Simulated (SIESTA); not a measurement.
**Energy of Ag along an even scaling of the cell**

System: Ag (P6₃/mmc, 2 atoms in the cell).
Method: Kohn-Sham DFT of a periodic cell, PBE, PseudoDojo 0.4 standard, converted to PSML, no spin polarisation (SIESTA 5.4.2).

The 7 runs differ only in the geometry, by an even scaling of the cell at fixed fractional positions. The structure derives from an entry of the Crystallography Open Database.

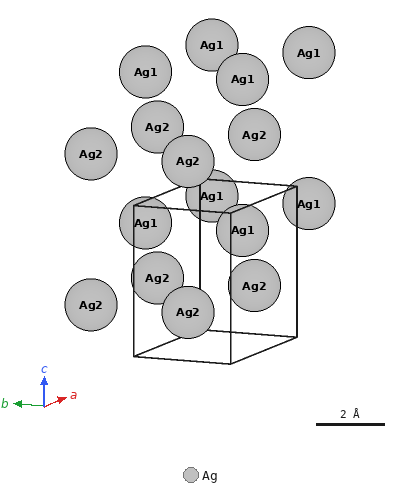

Figure 1. The structure of run 4 (spheres-only view of the cell of the calculation, repeated 2 × 2 × 2, seen at an oblique angle; atoms are numbered from 1 in the order of the input).

## Input of run 4
```
SystemName                      Ag
SystemLabel                     Ag
NumberOfSpecies                 1
NumberOfAtoms                   2
%block ChemicalSpeciesLabel
  1  47 Ag
%endblock ChemicalSpeciesLabel

LatticeConstant                 1.0 Ang
%block LatticeVectors
     2.9300000000     0.0000000000     0.0000000000
    -1.4650000000     2.5374544331     0.0000000000
     0.0000000000     0.0000000000     4.7900000000
%endblock LatticeVectors
AtomicCoordinatesFormat         Fractional
%block AtomicCoordinatesAndAtomicSpecies
     0.6666666667     0.3333333333     0.7500000000  1  Ag
     0.3333333333     0.6666666667     0.2500000000  1  Ag
%endblock AtomicCoordinatesAndAtomicSpecies

%block kgrid.MonkhorstPack
   10   0   0  0.0
    0  10   0  0.0
    0   0   6  0.0
%endblock kgrid.MonkhorstPack
XC.Functional                   GGA
XC.Authors                      PBE
PAO.BasisSize                   DZP
PAO.EnergyShift                 0.002 Ry
Mesh.Cutoff                     800 Ry
OccupationFunction              FD
ElectronicTemperature           0.05 eV
MaxSCFIterations                120
SCF.MustConverge                false
SCF.Mixer.Method                Pulay
SCF.Mixer.Weight                0.25
SCF.Mixer.History               8
SCF.DM.Tolerance                5.0e-05
SCF.H.Tolerance                 1.0e-03 eV
WriteForces                     true
Charge.Mulliken                 end
```

Command:
```bash
siesta < Ag.fdf > Ag.out 2>&1
```

Run 6 differs from it as follows:
```diff
-     2.9300000000     0.0000000000     0.0000000000
-    -1.4650000000     2.5374544331     0.0000000000
-     0.0000000000     0.0000000000     4.7900000000
+     2.9685570532     0.0000000000     0.0000000000
+    -1.4842785266     2.5708458207     0.0000000000
+     0.0000000000     0.0000000000     4.8530335443
```

## Results, with one run withheld

| run | volume per atom (Å³) | free energy per atom, from the lowest run given (meV) | pressure (GPa) |
| --- | --- | --- | --- |
| 1 | 16.738 | 33.61 | 8.84 |
| 2 | 17.094 | 17.29 | 6.00 |
| 3 | 17.450 | 6.71 | 3.60 |
| 4 | 17.806 | 1.07 | 1.50 |
| 5 | 18.162 | 0.00 | −0.46 |
| 6 | 18.518 | ? | ? |
| 7 | 18.875 | 9.18 | −3.50 |

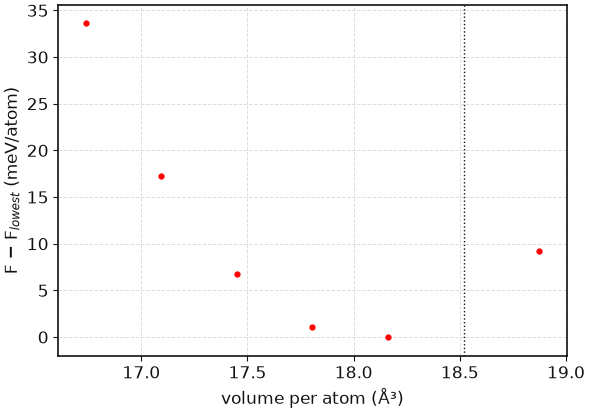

Figure 2. Free energy per atom of the runs given; the dotted line marks run 6.

Fit the runs given and predict run 6.

A cubic polynomial in V^(−2/3) (the Birch–Murnaghan form), fitted to the 6 runs given, misses them by at most 0.03 meV per atom. With x = V^(−2/3) − 0.14743 Å⁻², it reads F = 2.7436 + 2556.2 x + 5.7428e+05 x² + 2.2246e+06 x³ (meV per atom). At run 6 it gives 2.82 meV per atom, and the run itself gives 2.89. The slope of the fit gives a pressure −dF/dV of −2.10 GPa there, and the run prints −2.09 GPa. The fit has its minimum at 18.079 Å³ per atom, where V d²F/dV² gives 92.8 GPa. Cell shape and fractional positions are held, so this is the stiffness under even scaling; the relaxed bulk modulus wasn't computed.

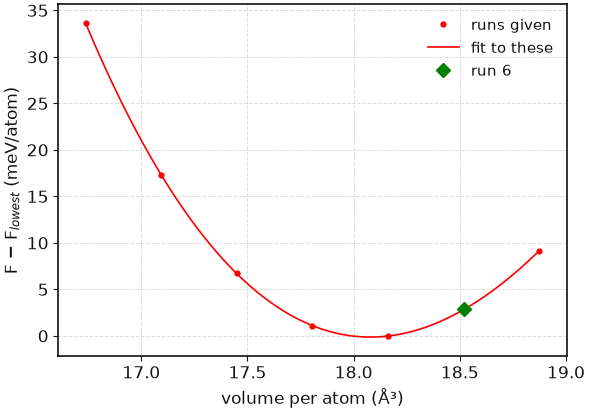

Figure 3. The fit and the withheld run.

## Some lines of the output (run 6)
```
[...]
outcell: Cell volume (Ang**3)        :     37.0369
stepf: Fermi-Dirac step function
siesta: Etot    =     -8433.421471
siesta: FreeEng =     -8433.429295
        iscf     Eharris(eV)        E_KS(eV)     FreeEng(eV)     dDmax    Ef(eV) dHmax(eV)
siesta: E_KS(eV) =            -8435.9605
siesta: E_KS - E_eggbox =     -8435.9605
siesta: Etot    =     -8435.960455
siesta: FreeEng =     -8435.965416
siesta:         Fermi =      -3.536634
siesta: Cell volume =         37.036908 Ang**3
    Orbital volume contribution        =           2.430059 eV
```

Notes: Points of doubt noted for this run: mulliken charges mean little with such far-reaching orbitals. With a small basis of atomic orbitals these values can differ much from converged plane-wave results.

Cost: 7 timed runs behind this (PBE single point; inputs of 2 atoms) took 86 to 98 s of wall time each (median 92 s), on one thread of Arm Neoverse N1. Launch command of the longest: `siesta Ag.fdf > Ag.out 2>&1`. The hosts were shared with other jobs, which can slow a run.
